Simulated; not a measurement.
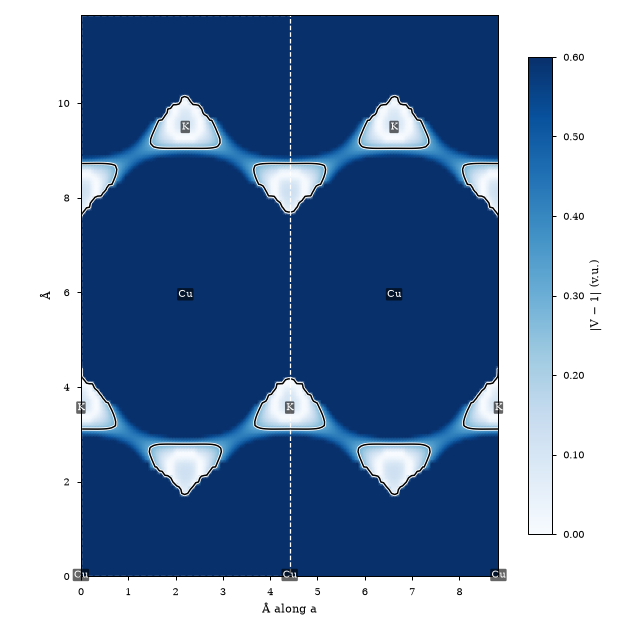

Bond-valence mismatch |V − 1| for K+ in KCuO$_{2}$ in space group Cmcm on the section z = 0.250 (parallel to a and b; the dashed line is one cell); the black line is the 0.3 v.u. contour, and values above the scale's top are cut off.

At each point the valence sum V of a K+ ion is computed from the anions within 5 Å (s = exp((R0 − d)/b), R0 fitted to published crystal structures with b = 0.37 Å; R0: K+–O 2.088 Å). Points too close to the other cations are excluded (2.7 Å from Cu). The other K+ ions are ignored. This is an empirical screen for pathways, not an energy calculation.

The cell is taken from the end point of a relaxation (final pressure about -2.2 GPa) with DFT, PAW plane waves, r2scan.

```
K Cu O
1.0
     4.41274    0.00000    0.00000
     0.00000   11.86492    0.00000
     0.00000    0.00000    5.47301
K Cu O
4 4 8
Direct
  0.00000 0.30033 0.25000
  0.50000 0.19967 0.75000
  0.50000 0.80033 0.25000
  0.00000 0.69967 0.75000
  0.00000 0.00215 0.25000
  0.50000 0.49785 0.75000
  0.50000 0.50215 0.25000
  0.00000 0.99785 0.75000
  0.00000 0.10238 0.99574
  0.50000 0.39762 0.49574
  0.50000 0.39762 0.00426
  0.00000 0.10238 0.50426
  0.50000 0.60238 0.99574
  0.00000 0.89762 0.49574
  0.00000 0.89762 0.00426
  0.50000 0.60238 0.50426
```

Question: In the whole crystal, how are the regions below 0.3 v.u. connected (counting the regions that come within 0.6 Å of a K site)?

Answer: The regions form one-dimensional channels along [001].

Question: At which mismatch do paths open?

Answer: From a mismatch of about 0.25 v.u. the regions form one-dimensional channels along [001]. From a mismatch of about 0.40 v.u. the regions form a two-dimensional network in layers parallel to (010). No third dimension opens below 0.7 v.u. These are grid estimates, good to about 0.1 v.u.

Question: What is the valence sum at the K sites themselves?

Answer: 0.90 v.u., against the formal 1.

Timing: the run behind this (8 atoms in its input) took 52 s of wall time on 2 threads of Intel Xeon 6975P-C (Granite Rapids). The command was `dft run input.yaml --threads 2 --pin off --max-ram 3584MiB --backend cpu --events-out ev --progress --plain --runs-dir out`. The host was shared, and the program was a development build.
